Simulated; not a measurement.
**In(001) (P6_3/mmc bulk, the cell from a database of computed structures, not from a measurement, 5 atomic planes (those closer than 0.6 Å count as one), 11 Å): images, spectra and barriers**

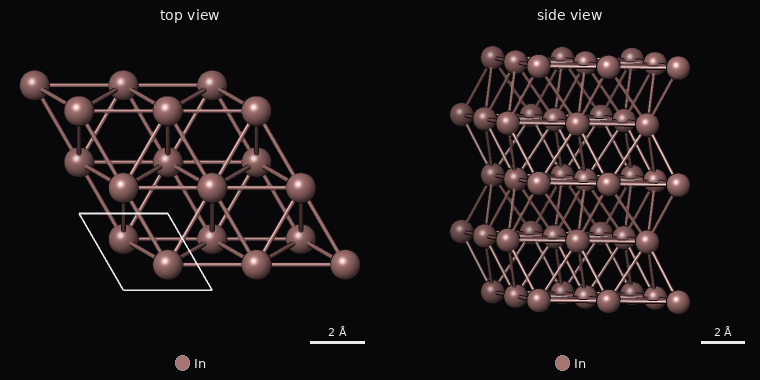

The relaxed structure from above and from the side.

The calculation used an electronic-structure code, DFT PBEsol, scalar-relativistic, plane waves, PAW. Cutoff 420 eV, 24 × 24 k-points, Gaussian smearing 0.1 eV, dipole correction. The slab is a cut without reconstruction beyond its cell, at the source's lattice constants, with its lower half held fixed and the rest relaxed. No spin polarisation. Spin–orbit coupling is left out; with In it can shift levels and gaps. The run couldn't confirm all of its levels under its output density. The run warns that the functional's potential is rough in the thin density of the vacuum, where the tip is; weak contrasts and barriers may feel it. On this mesh the free atoms still feel up to 0.09 eV/Å.

Model: Tersoff–Hamann, s-wave tip, no tip–sample forces. Bias windows are sharp sums over the levels of the k mesh.

```
In
1.0
     3.33548    0.00000    0.00000
    -1.66774    2.88861    0.00000
     0.00000    0.00000   28.01829
In
5
Direct
  0.66667 0.33333 0.30337
  0.33333 0.66667 0.40169
  0.66667 0.33333 0.50000
  0.33333 0.66667 0.59831
  0.66667 0.33333 0.69663
```

## 1. One image

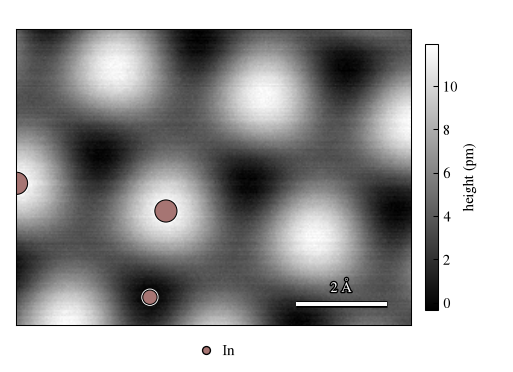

Constant-current image at a set point of 1.2 × 10⁻⁴ e/Å³ of this surface, sample bias +0.50 V. The atoms seen from above are drawn over one corner (deeper ones smaller). Noise was added to mimic a scan.

Question: What lies under the maxima and minima of this image?

Answer: The brightest spots lie over the top In atoms; the darkest points are over the sites above the In atoms 2.8 Å below the top plane. The corrugation is 12 pm at a mean tip height of 3.5 Å.

## 2. Approach curves

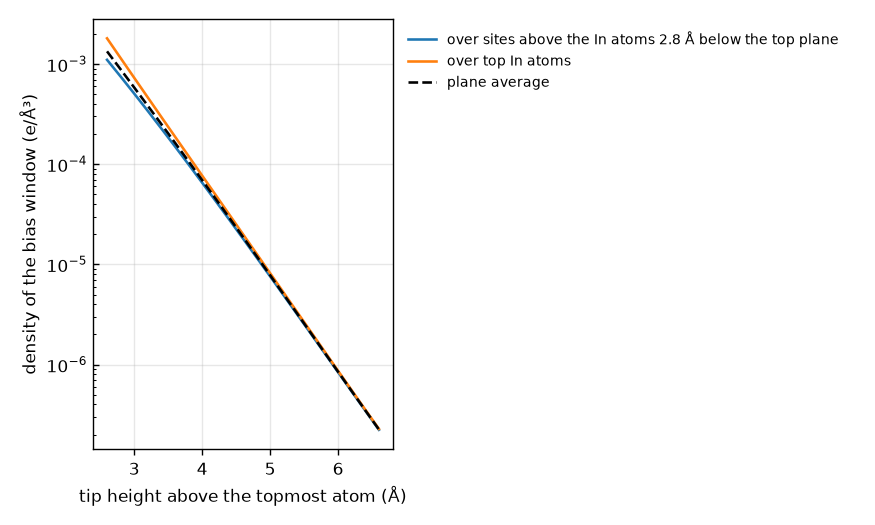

Approach curves over this surface at a sample bias of +1.00 V.

Question: Estimate the decay constant and the apparent barrier, and compare with the vacuum level, which the run puts 3.93 eV above zero bias.

Answer: Near 4 Å the plane average falls as exp(−2.16 z/Å), a factor of 8.7 per ångström, which gives an apparent barrier of 4.4 eV (0.952 eV Å² times the slope squared). The upper edge of the window lies 2.93 eV under the vacuum level. The apparent barrier is well above 2.93 eV. At 4 Å the 0.50 eV of states nearest the upper edge carry 41 % of the density. The value exceeds even the 3.93 eV between the vacuum level and the deepest states of the window, so their depth alone doesn't explain it. States away from the zone centre decay faster, since their momentum along the surface adds to the barrier, and that may account for the rest.

## 3. Barrier map

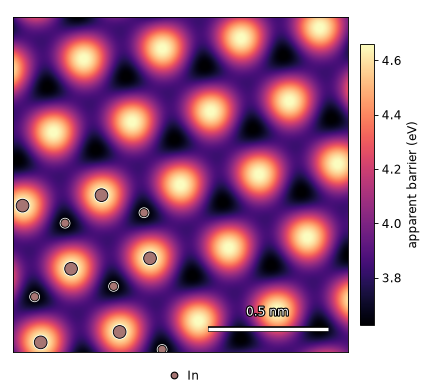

Map of the apparent barrier height, 0.952 eV Å² × (d ln I/dz)², 3.0 Å above this surface at +0.25 V; lighter colours are higher.

Question: Where is the apparent barrier highest and lowest, and over what range?

Answer: It is highest, 4.7 eV, over the top In atoms, and lowest, 3.6 eV, over the sites above the In atoms 2.8 Å below the top plane. The vacuum level lies 3.93 eV above zero bias.

## 4. Bias series

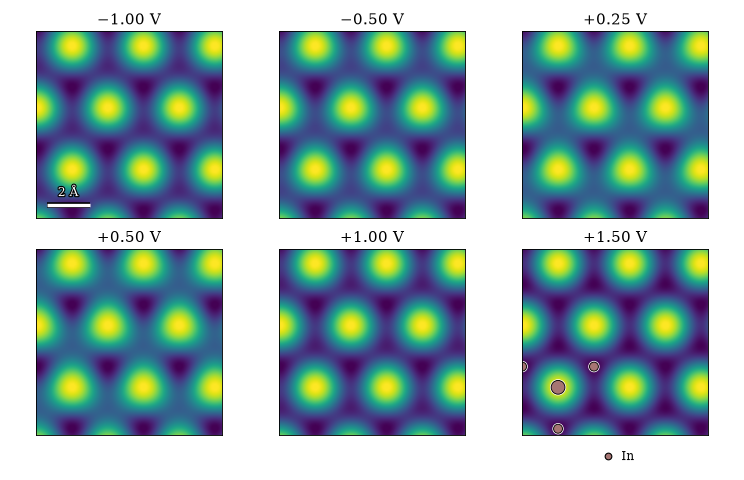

Constant-current images of this surface at 6 sample biases, each on its own colour scale; the last has the atoms seen from above drawn over one corner (deeper ones smaller).

Question: How do the images change with bias?

Answer:
```tsv
bias	set point (e/Å³)	corrugation	brightest over
−1.00 V	4.9 × 10⁻⁴	13 pm	top In atoms
−0.50 V	2.6 × 10⁻⁴	14 pm	top In atoms
+0.25 V	1.8 × 10⁻⁴	14 pm	top In atoms
+0.50 V	3.3 × 10⁻⁴	18 pm	top In atoms
+1.00 V	5.8 × 10⁻⁴	17 pm	top In atoms
+1.50 V	1.1 × 10⁻³	18 pm	top In atoms
```

The slab has states at the Fermi level, so this model gives a current down to small biases. Its work function (top face) is 3.93 eV.

The weakest contrasts here depend on the k mesh and on the tip.

Time and hardware: of two timed runs behind this (inputs of 5 atoms), the shorter took 41 s of wall time and the longer 3.1 min, on one thread of Arm Neoverse N1. For example: PBEsol relaxation, 41 s. Launch command: `dft run input.yaml --threads 1 --pin off --max-ram 2211MiB --backend cpu --events-out ev --progress --plain --runs-dir out`. The hosts were shared, so the times are rough. The program was a development build.
